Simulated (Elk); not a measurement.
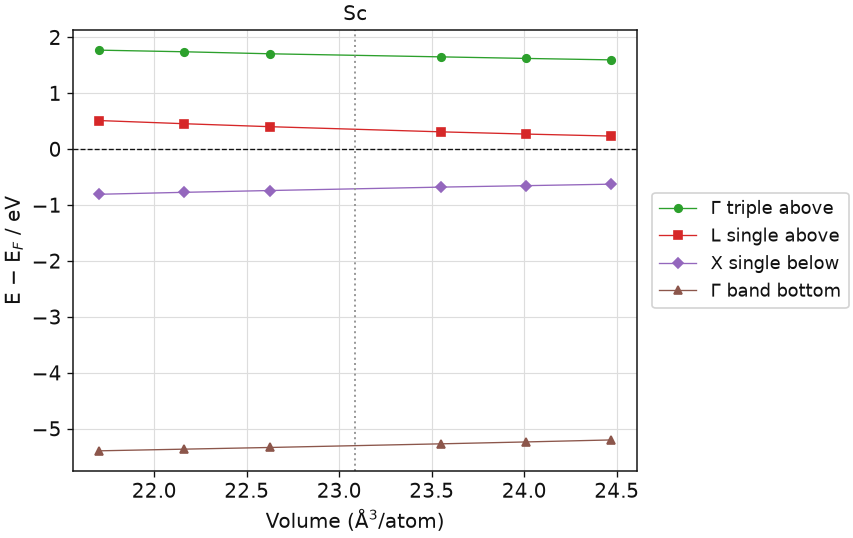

Levels at named k points against volume, from the Fermi level of each run. Each is named by its point, its degeneracy (spin aside) and its side of the Fermi level at the middle volume, where it is the nearest level on that side; the band bottom is the lowest valence level above the core-like shells. One run is left out (dotted line).

System: fcc Sc, space group Fm-3m (No. 225), 1 atom in the primitive cell. The cell is scaled at fixed shape and fractional positions; at the middle volume, cubic a = 4.520 Å. Method: PBE, all-electron APW+lo, no spin polarisation, no spin-orbit coupling, 10×10×10 k mesh, Fermi-Dirac smearing of 0.05 eV (Elk 11.2.3 (patched build)).

```csv
volume,Γ triple above (eV),L single above (eV),X single below (eV),Γ band bottom (eV)
21.70 Å³/atom,1.77,0.51,−0.81,−5.40
22.16 Å³/atom,1.74,0.46,−0.77,−5.37
22.62 Å³/atom,1.71,0.40,−0.74,−5.34
23.55 Å³/atom,1.65,0.31,−0.68,−5.27
24.01 Å³/atom,1.62,0.27,−0.65,−5.24
24.47 Å³/atom,1.60,0.23,−0.63,−5.20
```

### Estimate the levels at 23.09 Å³/atom.

Fits against the logarithm of the volume give +1.68 eV for Γ triple above, +0.36 eV for L single above, −0.71 eV for X single below and −5.30 eV for Γ band bottom. The run gives +1.68, +0.35, −0.71 and −5.30 eV; the largest miss is under 0.01 eV.

### How does the occupied bandwidth scale with volume?

The Fermi level lies 5.40 eV above the band bottom at the smallest volume and 5.20 eV at the largest, a power law of about V^−0.31.

This isn't the form of Sc at room conditions, which is hcp. With so many states at the Fermi level a magnetic or distorted state may lie lower. The Fermi level is that of this mesh and smearing.

Wall times: PBE equation of state (6 runs), 3.1 to 3.5 s each; PBE single point, 4.4 s. They ran on 2 threads of AMD EPYC 9R45 (Zen 5). Launch command: `OMP_NUM_THREADS=2 elk`. Each time covers all that its run computed. The hosts were shared with other jobs, which can slow a run.
